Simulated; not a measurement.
## Run report: TiSe, geometry relaxation (part 1 of 2)

TiSe (4 atoms in the cell), computed with DFT PBEsol, scalar-relativistic, plane waves, PAW, no spin polarisation.

The structure derives from an entry of the Crystallography Open Database. It belongs to a series of runs on one base structure; here: volume × 1.06, shape and atoms relaxed. Figures and captions count atoms from 1; the log counts them from 0 in places.

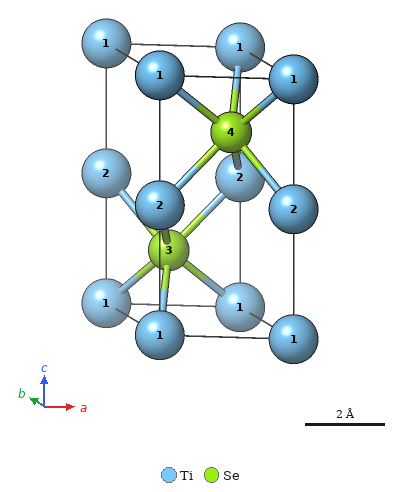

Figure 1. The structure as given in the input (ball-and-stick view of the cell of the calculation, seen slightly off an axis; atoms are numbered from 1 in the order of the input). An atom can appear more than once, as a periodic image. Near neighbours in the periodic cell (some may lie outside the picture): Ti has 6 Se at 2.62 Å; Se has 6 Ti at 2.62 Å.

## Results in brief

| quantity | value |
| --- | --- |
| outcome | converged |
| space group (tolerance 0.01 Å) | P6₃/mmc (194) |
| electrons treated | 56 |
| free energy | −15800.9540 eV |
| Fermi energy | 14.025 eV |
| gap on the k-point mesh | none (metallic) |
| pressure | −6.36 GPa |
| final volume | 69.91 Å³ |
| largest force (length of the vector) at the end | under 0.001 eV/Å |
| final cell | a = 3.440 Å, b = 3.440 Å, c = 6.821 Å, α = 90.00°, β = 90.00°, γ = 120.00° |
| hardware | 1 thread of Arm Neoverse V1, 24 GiB of memory available, shared host |
| wall time | 44 s |
| peak memory | 0.47 GiB |

## Notes

The cell is under a tension of 6.4 GPa at this level, so it is not at its volume of zero pressure.

## Input file
```yaml
crystal:
  lattice:
    - [3.431735145, 0.0, 0.0]
    - [-1.7158675725, 2.9719698146, 0.0]
    - [0.0, 0.0, 6.854492785]
  atoms:
    - { symbol: Ti, position: [0.0, 0.0, 0.0] }
    - { symbol: Ti, position: [0.0, 0.0, 0.5] }
    - { symbol: Se, position: [0.3333333333, 0.6666666667, 0.25] }
    - { symbol: Se, position: [0.6666666667, 0.3333333333, 0.75] }
basis:
  ecutwfc: 420
kpoints:
  mp_grid: { grid: [12, 12, 8] }
hamiltonian:
  xc: pbesol
scf:
  occupations: { method: gaussian, width: 0.1 }
output:
  forces: true
  stress: true
  eigenvalues: true
relax:
  adjacent_minimum: "off"
  f_tol: 0.01
  max_steps: 30
  cell: { stress_tol: 0.1, fix: [volume] }
```

Command:
```bash
dft run input.yaml --threads 1 --pin off --max-ram 2560MiB --backend cpu --events-out ev --progress --plain --runs-dir out
```

## Output
```
Engine: dft, aarch64-unknown-linux-gnu
Pseudopotentials: kind: paw
Pseudopotential: Ti, paw, valence charge 12, recommended cutoff 420 eV (normal), Ti.paw
Pseudopotential: Se, paw, valence charge 16, recommended cutoff 420 eV (normal), Se.paw
Functional definition: PBEsol
  exchange = pbesol_x
  correlation = pbesol_c
Crystal: 4 atoms, lattice volume = 69.909 Å³
Basis set: ecut = 420 eV, 1355 PW (Γ), exchange–correlation on 48×48×96 points (8 copies of the dense FFT grid, shifted against one another)
Bands: 34, of which v1, the nominal top of the filled ones, is band 28 counted from 1 (27 counted from 0)
Symmetry: 24 space group operations
Space group: P63/mmc (ITA 194), of the structure as read, at distance tolerance 4.1e-5 Å
k-points: 95 of 1152
Non-local potential: Ti, projectors of the file, l = 0: 3, l = 1: 2, l = 2: 3, l = 3: 1
Non-local potential: Se, projectors of the file, l = 0: 2, l = 1: 2, l = 2: 3, l = 3: 1
PAW form: soft (Blöchl's): semilocal exchange-correlation on the pseudo side does not see the compensation charge
PAW frozen core: Ti, regenerated for the run's functional, and the local potential with it (the file was generated under x = pbe(κ = 0.804, μ = 0.2195149727645171), c = pbe(β = 0.06672455060314922))
PAW frozen core: Se, regenerated for the run's functional, and the local potential with it (the file was generated under x = pbe(κ = 0.804, μ = 0.2195149727645171), c = pbe(β = 0.06672455060314922))
PAW one-centre angular grid: Ti, 590 points (default); XC on 64 Gauss nodes
PAW one-centre angular grid: Se, 590 points (default); XC on 64 Gauss nodes
Initial density: superposition of atomic densities (neutral atoms: chi_scale 0, normalization atom), corrected by the library's trained network
Initial wavefunctions: pseudopotential atomic-orbital guess
Functional: x = pbesol(κ = 0.804, μ = 0.12345679012345678), c = pbesol(β = 0.046)
SCF iter   1: F=—  HF=-15800.967065 eV  |F-HF|=—  |Δ(HF+E_count)|=         —  Δρ=8.12e-3  dr2=5.20e-2  ethr=1.77e-3  ⟨swp⟩=5.3  Hψ=11483  notcnv=0
preconditioner: auto → Kerker (q_TF=auto, 2.629 Å⁻¹)  [metal: Δε(μ)=0.007 eV  Ē_g=7.145 eV  σ=0.100 eV  W_gap=0.04  n_scr=22 (ndim 8)  ℏωp=19.9 eV  f_vac=0.000  D(μ)=2.85/eV (n_scr^D=22)]
SCF iter   2: F=—  HF=-15800.954871 eV  |F-HF|=—  |Δ(HF+E_count)|=   1.22e-2  Δρ=2.96e-3  dr2=7.41e-3  ethr=9.28e-5  ⟨swp⟩=2.0  Hψ=4658  notcnv=0  defer=91
SCF iter   3: F=—  HF=-15800.953267 eV  |F-HF|=—  |Δ(HF+E_count)|=   1.60e-3  Δρ=8.52e-4  dr2=5.15e-4  ethr=1.32e-5  ⟨swp⟩=2.1  Hψ=4011  notcnv=0  defer=91
SCF iter   4: F=—  HF=-15800.953196 eV  |F-HF|=—  |Δ(HF+E_count)|=   7.12e-5  Δρ=1.95e-4  dr2=3.56e-5  ethr=9.19e-7  ⟨swp⟩=2.8  Hψ=5373  notcnv=0  defer=91
SCF iter   5: F=—  HF=-15800.953155 eV  |F-HF|=—  |Δ(HF+E_count)|=   4.07e-5  Δρ=7.22e-5  dr2=4.89e-6  ethr=6.35e-8  ⟨swp⟩=2.0  Hψ=5567  notcnv=0  defer=91
SCF iter   6: F=—  HF=-15800.953147 eV  |F-HF|=—  |Δ(HF+E_count)|=   8.27e-6  Δρ=3.35e-5  dr2=8.65e-7  ethr=8.74e-9  ⟨swp⟩=2.0  Hψ=5581  notcnv=0  defer=91
SCF iter   7: F=-15800.953147 eV  HF=-15800.953147 eV  |F-HF|=7.43e-8  |Δ(HF+E_count)|=   9.24e-8  Δρ=9.57e-6  dr2=7.67e-8  ethr=1.79e-10  ⟨swp⟩=5.8  Hψ=14546  notcnv=0
SCF 1 converged in 7 iterations: F = -15800.953147 eV  dr2 = 7.67e-8
  greatest PAW one-centre occupation: 1.000 electrons in one spin orbital (limit 2), on the Se atom at site 3 (counted from 0), in its partial waves of l = 2
relax step   1: F+E_penalty+E_count = -15800.95314683 eV  Δ(F+E_penalty+E_count) = +0.000e0 eV  max|allowed force component| = 4.048e-17 eV/Å  Δτ_max = 0.0000 Å  P = -6.500 GPa  Ω = 69.909 Å³  fix = [volume]  reactions: volume -6.500 GPa  (7 SCF iters, dr2 threshold 1.00e-7 eV, accepted)
Initial density: handed on by an earlier stage of this run
Initial wavefunctions: those handed on with the density
iter 1 solved again at ethr=2.67e-6 eV; its pass at ethr=3.10e-3 eV (dr2=1.49e-3 eV) is discarded
SCF iter   1: F=—  HF=-15800.954210 eV  |F-HF|=—  |Δ(HF+E_count)|=         —  Δρ=1.27e-3  dr2=1.47e-3  ethr=2.67e-6  ⟨swp⟩=2.0  Hψ=15851  notcnv=0
preconditioner: auto → Kerker (q_TF=auto, 2.629 Å⁻¹)  [metal: Δε(μ)=0.006 eV  Ē_g=7.075 eV  σ=0.100 eV  W_gap=0.03  n_scr=22 (ndim 8)  ℏωp=19.9 eV  f_vac=0.000  D(μ)=3.14/eV (n_scr^D=36)]
SCF iter   2: F=—  HF=-15800.953861 eV  |F-HF|=—  |Δ(HF+E_count)|=   3.49e-4  Δρ=6.64e-4  dr2=5.28e-4  ethr=2.63e-6  ⟨swp⟩=1.9  Hψ=3356  notcnv=0
SCF iter   3: F=—  HF=-15800.953674 eV  |F-HF|=—  |Δ(HF+E_count)|=   1.88e-4  Δρ=1.73e-4  dr2=4.27e-5  ethr=9.43e-7  ⟨swp⟩=2.0  Hψ=4076  notcnv=0
SCF iter   4: F=—  HF=-15800.953619 eV  |F-HF|=—  |Δ(HF+E_count)|=   5.44e-5  Δρ=5.28e-5  dr2=2.12e-6  ethr=7.62e-8  ⟨swp⟩=2.0  Hψ=4186  notcnv=0
iter 5 did not close the SCF: its close was put off for the readings that it lacked (scf_convergence_deferred on its scf_iter line)
SCF iter   5: F=-15800.953619 eV  HF=-15800.953619 eV  |F-HF|=2.80e-7  |Δ(HF+E_count)|=   3.25e-7  Δρ=1.72e-5  dr2=1.45e-7  ethr=3.79e-9  ⟨swp⟩=2.0  Hψ=5715  notcnv=0
SCF iter   6: F=-15800.953619 eV  HF=-15800.953619 eV  |F-HF|=2.86e-9  |Δ(HF+E_count)|=   1.28e-7  Δρ=5.56e-6  dr2=1.33e-8  ethr=2.59e-10  ⟨swp⟩=2.1  Hψ=11836  notcnv=0
SCF 2 converged in 6 iterations: F = -15800.953619 eV  dr2 = 1.33e-8
relax step   2: F+E_penalty+E_count = -15800.95361896 eV  Δ(F+E_penalty+E_count) = -4.721e-4 eV  max|allowed force component| = 4.048e-18 eV/Å  Δτ_max = 0.0000 Å  P = -6.262 GPa  Ω = 69.909 Å³  energy of the carried Pulay correction = +2.201e-7 eV  fix = [volume]  reactions: volume -6.262 GPa  (6 SCF iters, dr2 threshold 4.00e-7 eV, accepted)
iter 1 solved again at ethr=3.78e-7 eV; its pass at ethr=3.10e-3 eV (dr2=2.12e-4 eV) is discarded
SCF iter   1: F=—  HF=-15800.954163 eV  |F-HF|=—  |Δ(HF+E_count)|=         —  Δρ=5.15e-4  dr2=2.40e-4  ethr=3.78e-7  ⟨swp⟩=2.0  Hψ=15156  notcnv=0
preconditioner: auto → Kerker (q_TF=auto, 2.629 Å⁻¹)  [metal: Δε(μ)=0.004 eV  Ē_g=7.072 eV  σ=0.100 eV  W_gap=0.02  n_scr=22 (ndim 8)  ℏωp=19.9 eV  f_vac=0.000  D(μ)=3.03/eV (n_scr^D=24)]
SCF iter   2: F=—  HF=-15800.954065 eV  |F-HF|=—  |Δ(HF+E_count)|=   9.78e-5  Δρ=2.67e-4  dr2=8.49e-5  ethr=3.78e-7  ⟨swp⟩=2.0  Hψ=3390  notcnv=0
SCF iter   3: F=—  HF=-15800.954035 eV  |F-HF|=—  |Δ(HF+E_count)|=   3.07e-5  Δρ=7.42e-5  dr2=7.81e-6  ethr=1.52e-7  ⟨swp⟩=2.0  Hψ=4004  notcnv=0
SCF iter   4: F=—  HF=-15800.954032 eV  |F-HF|=—  |Δ(HF+E_count)|=   2.89e-6  Δρ=2.44e-5  dr2=4.55e-7  ethr=1.39e-8  ⟨swp⟩=2.0  Hψ=4082  notcnv=0
iter 5 did not close the SCF: its close was put off for the readings that it lacked (scf_convergence_deferred on its scf_iter line)
SCF iter   5: F=-15800.954032 eV  HF=-15800.954032 eV  |F-HF|=4.26e-8  |Δ(HF+E_count)|=   9.87e-8  Δρ=7.97e-6  dr2=2.84e-8  ethr=8.12e-10  ⟨swp⟩=2.0  Hψ=5716  notcnv=0
SCF iter   6: F=-15800.954032 eV  HF=-15800.954032 eV  |F-HF|=9.53e-10  |Δ(HF+E_count)|=   1.95e-8  Δρ=2.69e-6  dr2=3.07e-9  ethr=5.07e-11  ⟨swp⟩=2.0  Hψ=11277  notcnv=0
SCF 3 converged in 6 iterations: F = -15800.954032 eV  dr2 = 3.07e-9
relax step   3: F+E_penalty+E_count = -15800.95403158 eV  Δ(F+E_penalty+E_count) = -4.126e-4 eV  max|allowed force component| = 1.503e-17 eV/Å  Δτ_max = 0.0000 Å  P = -6.359 GPa  Ω = 69.909 Å³  energy of the carried Pulay correction = +1.315e-7 eV  fix = [volume]  reactions: volume -6.359 GPa  (6 SCF iters, dr2 threshold 3.60e-7 eV, accepted)
Initial wavefunctions: pseudopotential atomic-orbital guess (no wavefunctions were taken with the density)
iter 1 solved again at ethr=3.03e-8 eV; its pass at ethr=3.10e-3 eV (dr2=1.70e-5 eV) is discarded
SCF iter   1: F=—  HF=-15800.954019 eV  |F-HF|=—  |Δ(HF+E_count)|=         —  Δρ=2.71e-4  dr2=1.06e-6  ethr=3.03e-8  ⟨swp⟩=3.3  Hψ=20033  notcnv=0
preconditioner: auto → Kerker (q_TF=auto, 2.629 Å⁻¹)  [metal: Δε(μ)=0.006 eV  Ē_g=7.071 eV  σ=0.100 eV  W_gap=0.03  n_scr=22 (ndim 8)  ℏωp=19.9 eV  f_vac=0.000  D(μ)=3.04/eV (n_scr^D=36)]
SCF iter   2: F=—  HF=-15800.954016 eV  |F-HF|=—  |Δ(HF+E_count)|=   2.89e-6  Δρ=1.37e-4  dr2=2.73e-7  ethr=1.89e-9  ⟨swp⟩=1.0  Hψ=3230  notcnv=0
iter 3 did not close the SCF: its close was put off for the readings that it lacked (scf_convergence_deferred on its scf_iter line)
SCF iter   3: F=-15800.954028 eV  HF=-15800.954028 eV  |F-HF|=9.64e-11  |Δ(HF+E_count)|=   1.20e-5  Δρ=4.59e-7  dr2=1.42e-10  ethr=4.88e-10  ⟨swp⟩=1.0  Hψ=3230  notcnv=0
iter 4 did not close the SCF: its close was put off for the readings that it lacked (scf_convergence_deferred on its scf_iter line)
SCF iter   4: F=-15800.954028 eV  HF=-15800.954028 eV  |F-HF|=4.18e-11  |Δ(HF+E_count)|=  1.46e-11  Δρ=2.14e-7  dr2=4.45e-11  ethr=1.00e-12  ⟨swp⟩=2.1  Hψ=5408  notcnv=0
iter 5 did not close the SCF: its close was put off for the readings that it lacked (scf_convergence_deferred on its scf_iter line)
SCF iter   5: F=-15800.954028 eV  HF=-15800.954028 eV  |F-HF|=0.00e0  |Δ(HF+E_count)|=  1.82e-11  Δρ=1.34e-7  dr2=1.68e-11  ethr=1.00e-12  ⟨swp⟩=1.0  Hψ=3230  notcnv=0
iter 6 did not close the SCF: its close was put off for the readings that it lacked (scf_convergence_deferred on its scf_iter line)
SCF iter   6: F=-15800.954028 eV  HF=-15800.954028 eV  |F-HF|=3.64e-12  |Δ(HF+E_count)|=  3.64e-12  Δρ=5.54e-8  dr2=2.90e-12  ethr=1.00e-12  ⟨swp⟩=1.0  Hψ=3230  notcnv=0
SCF iter   7: F=-15800.954028 eV  HF=-15800.954028 eV  |F-HF|=3.64e-12  |Δ(HF+E_count)|=  3.64e-12  Δρ=1.04e-8  dr2=1.09e-13  ethr=1.00e-12  ⟨swp⟩=2.0  Hψ=9022  notcnv=0
SCF 4 converged in 7 iterations: F = -15800.954028 eV  dr2 = 1.09e-13
relax step   4: F+E_penalty+E_count = -15800.95402809 eV  Δ(F+E_penalty+E_count) = +3.494e-6 eV  max|allowed force component| = 1.272e-17 eV/Å  Δτ_max = 0.0000 Å  P = -6.359 GPa  Ω = 69.909 Å³  fix = [volume]  reactions: volume -6.359 GPa  stress off target by 4.47e-3 GPa on what of the cell is left free  SCF on the basis re-selected at this cell (its energy is not comparable with the rows above)  (7 SCF iters)
```

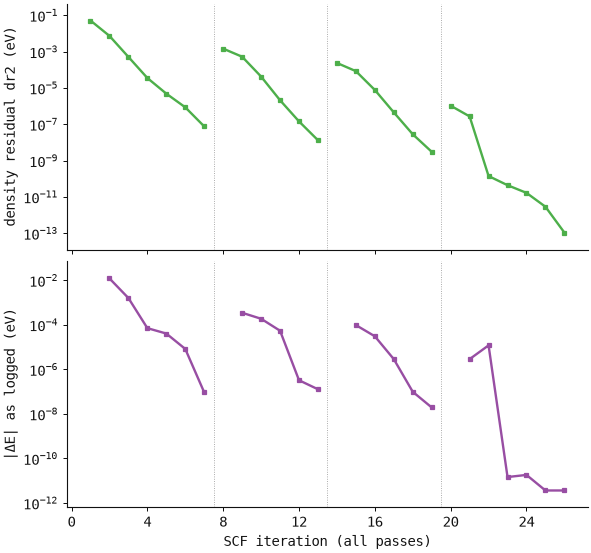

Figure 2. Convergence of the self-consistent field: density residual dr2 and size of the energy change against the SCF iteration. The dotted lines part the SCF passes of the relaxation: geometry steps, rejected trials and re-solves on a re-selected basis. The passes take 7, 6, 6 and 7 iterations.
